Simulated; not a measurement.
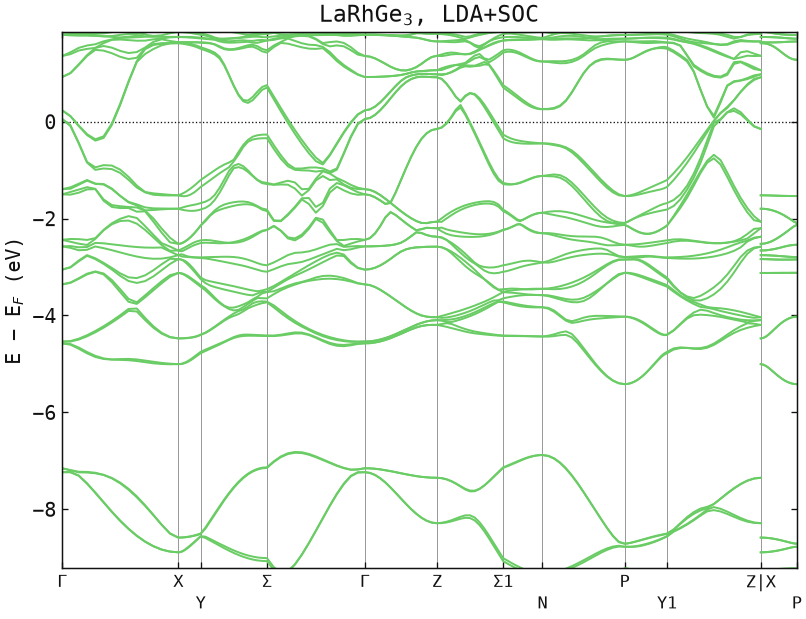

Band structure. Energies are counted from the Fermi level.

Q: Which Bravais lattice do the labels of the path belong to?

A: A body-centred tetragonal lattice: the path Γ–X–Y–Σ–Γ–Z–Σ1–N–P–Y1–Z|X–P runs through the special points of its Brillouin zone.

Calculation on LaRhGe3, space group I4mm (No. 107), 5 atoms in the primitive cell; a = 4.432 Å, c = 10.101 Å (tetragonal axes).

Computed with an electronic-structure code: LDA, built-in PAW, spin-orbit coupling, no magnetisation, 7×7×7 k mesh, 420 eV cutoff, Fermi-Dirac smearing of 0.05 eV.

Q: Does this material conduct, going by its bands?

A: A metal: bands cross the Fermi level along this path.

The PAW data sets were made with another functional. The k mesh is thin for a metal, so its Fermi level is uncertain. The cell is at −5 GPa in this functional. The cell is a database's computed one. Bands are joined in order of energy, so crossings between the computed points show as kinks or gaps. In reduced coordinates of the cell that was run, X is (0, 0, 0.5), Y is (−0.096, 0.096, 0.5), Σ is (−0.298, 0.298, 0.298), Z is (0.5, 0.5, −0.5), Σ1 is (0.298, 0.702, −0.298), N is (0, 0.5, 0), P is (0.25, 0.25, 0.25) and Y1 is (0.5, 0.5, −0.096).

Timing: the LDA band structure with spin-orbit coupling behind this (5 atoms in its input) took 2.9 min of wall time on 2 threads of Intel Xeon Platinum 8488C (Sapphire Rapids), with a peak memory of 1.5 GiB. The host was shared, so the time is rough. The program was a development build.
